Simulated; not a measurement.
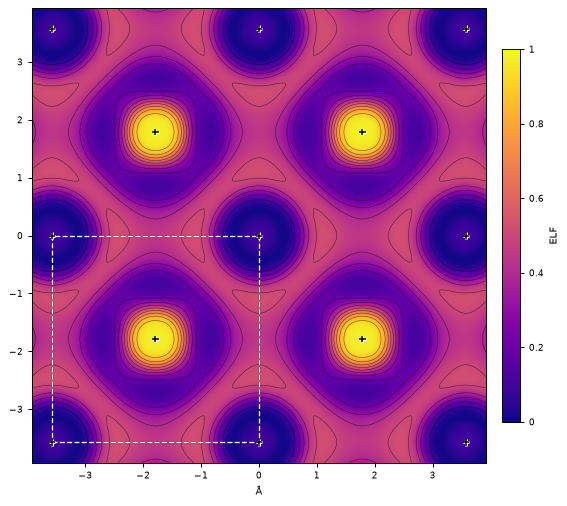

The electron localisation function on a plane through atoms (crosses mark nuclei in the plane).

Computed with an electronic-structure code, DFT r2SCAN, scalar-relativistic, plane waves, PAW.

Candidates:
A. Ti₃Al₅, a = 3.90 Å, b = 4.02 Å, c = 8.07 Å, α = 90.00°, β = 90.00°, γ = 90.00°. Space group Pmmm; a cell that goes back to a database of computed crystals (as listed there, or changed since), not necessarily the ambient phase; computed without spin polarisation.
B. AlCo₃, a = 3.57 Å, b = 3.57 Å, c = 3.57 Å, α = 90.00°, β = 90.00°, γ = 90.00°. Space group Pm-3m; a cell that goes back to a database of computed crystals (as listed there, or changed since), not necessarily the ambient phase; spin-polarised.

Which candidate gave the map?

Answer. Candidate B: AlCo₃ on the (100) plane of the conventional cell, which holds Al and Co. Al–Co (2.53 Å): the ELF is about 0.40 at the midpoint.

Wall-clock times: r2SCAN single point (4 atoms), 3.1 min on one thread of Intel Xeon at 2.5 GHz (Skylake/Cascade Lake); r2SCAN cell relaxation (8 atoms), 6.5 min on 2 threads of AMD EPYC (Zen 3). This isn't a like-for-like benchmark. The hosts were shared, so the times are rough. The program was a development build.
